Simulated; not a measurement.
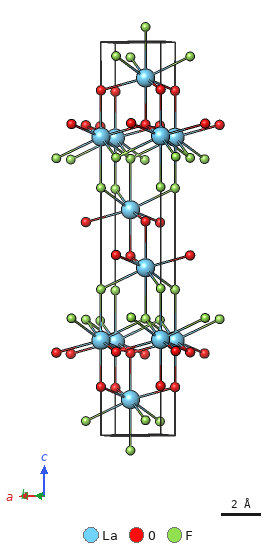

This is crystalline LaOF (built on the LaOF-type type). Style: ball-and-stick. Shown: the conventional cell (3 times the calculation's cell), from a free direction. Lengths and directions refer to the drawn axes.

Computed with DFT HSE06, scalar-relativistic, plane waves, PAW. Set-up: plane-wave cutoff 420 eV; k-point mesh 6 × 6 × 6; occupations gaussian; smearing width 0.05 eV; no spin polarisation.

Now this is done to it. The volume is changed by −2.0 %. The cell's shape and the atoms are relaxed at that volume.

The input:
```yaml
crystal:
  lattice:
    - [2.0072796898, 1.1589034692, 6.7006703042]
    - [-2.0072796898, 1.1589034692, 6.7006703042]
    - [0.0, -2.3178069384, 6.7006703042]
  atoms:
    - { symbol: La, position: [0.2413436334, 0.2413436334, 0.2413436334] }
    - { symbol: La, position: [0.7586563666, 0.7586563666, 0.7586563666] }
    - { symbol: O, position: [0.1231370467, 0.1231370467, 0.1231370467] }
    - { symbol: O, position: [0.8768629533, 0.8768629533, 0.8768629533] }
    - { symbol: F, position: [0.3710019927, 0.3710019927, 0.3710019927] }
    - { symbol: F, position: [0.6289980073, 0.6289980073, 0.6289980073] }
basis:
  ecutwfc: 420
  ecutrho_ratio: 4
kpoints:
  mp_grid: { grid: [6, 6, 6] }
hamiltonian:
  xc: hse06
scf:
  occupations: { method: gaussian, width: 0.05 }
output:
  forces: true
  stress: true
  eigenvalues: true
relax:
  f_tol: 0.01
  max_steps: 40
  cell: { stress_tol: 0.1, fix: [volume] }
```

Command:
```bash
dft run input.yaml --threads 4 --pin off --max-ram 8192MiB --backend cpu --events-out ev --progress --plain --runs-dir out
```

Question: What does the calculation give for the changed structure?

Answer: Energy change: +2.3 meV per atom. The pressure goes from 0.0 to 2.4 GPa. The gap on the k-mesh: 5.86 eV before, 5.88 eV after. The volume changes by −2.0 %, with a = b 4.042 → 4.017 Å (−0.6 %), c 20.238 → 20.082 Å (−0.8 %). The largest moves relative to the cell, 0.008 Å, are those of La1, La2, F5 and F6. F6 goes along +c. By element the largest moves are F 0.008 Å, La 0.008 Å, O 0.007 Å. Some distances before and after: F–La 2.624 → 2.589 Å, F–La 2.579 → 2.563 Å, La–O 2.417 → 2.402 Å, La–O 2.392 → 2.388 Å. The space group stays R-3m (No. 166).

Of two timed runs behind this (HSE06 fixed-volume relaxation; inputs of 6 atoms), the shorter took 5.3 min of wall time and the longer 7.6 min, on 4 threads of Arm Neoverse V1. The hosts were shared, so the times are rough. The program was a development build.
